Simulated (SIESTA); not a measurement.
System: BaTiO₃, space group R3m (No. 160).

Starting cell:
```xyz
5
Lattice="2.8274 1.6324 2.3184 -2.8274 1.6324 2.3184 0.0000 -3.2648 2.3184" Properties=species:S:1:pos:R:3 pbc="T T T"
Ba    0.0000    0.0000    0.0000
Ti    0.0000    0.0000    3.3698
O     1.3885   -0.8017    2.3988
O    -1.3885   -0.8017    2.3988
O     0.0000    1.6033    2.3988
```

Method: DFT in numerical atomic orbitals with pseudopotentials, no spin polarisation; energies at scaled volumes of the given cell, shape and fractions fixed, counted from the fit's minimum, third-order Birch-Murnaghan fit (SIESTA 5.4.2). Level: PBEsol.

| setting | value |
| --- | --- |
| k mesh | 7×7×7 |
| occupations | Fermi–Dirac |
| smearing width | 0.05 eV |
| potentials | PseudoDojo 0.4 standard, converted to PSML, two zetas on semicore shells |
| program settings | basis DZP, mesh cutoff 800 Ry |

Predict the energy and pressure against volume. The volume takes the values 12.07, 12.33, 12.58, 12.84, 13.10, 13.35, 13.61 Å³/atom.

A third-order Birch–Murnaghan fit gives V0 = 12.91 Å³/atom, B0 = 173 GPa and B′ = 4.6. The energy is 33.46 meV/atom at volume 12.07 Å³/atom and 18.54 meV/atom at 13.61 Å³/atom; the lowest computed point is at volume 12.84 Å³/atom (0.20 meV/atom). The pressure falls from 13.55 GPa at volume 12.07 Å³/atom to −8.09 GPa at 13.61 Å³/atom, and changes sign near 12.91 Å³/atom.

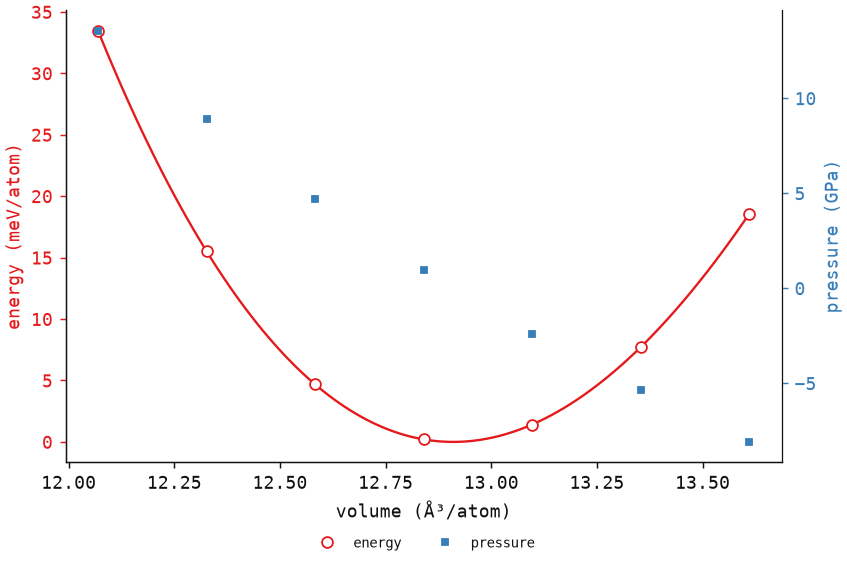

Caveats: mulliken charges of long orbitals; the atomic fractions, and in a volume scan the shape, are frozen while scaling, which makes layered, chain and framework solids too stiff.

The PBEsol equation of state behind this (5 atoms in its input) needed 40 min of wall time on one thread of Intel Xeon at 2.5 GHz (Skylake/Cascade Lake). The host was shared with other jobs.
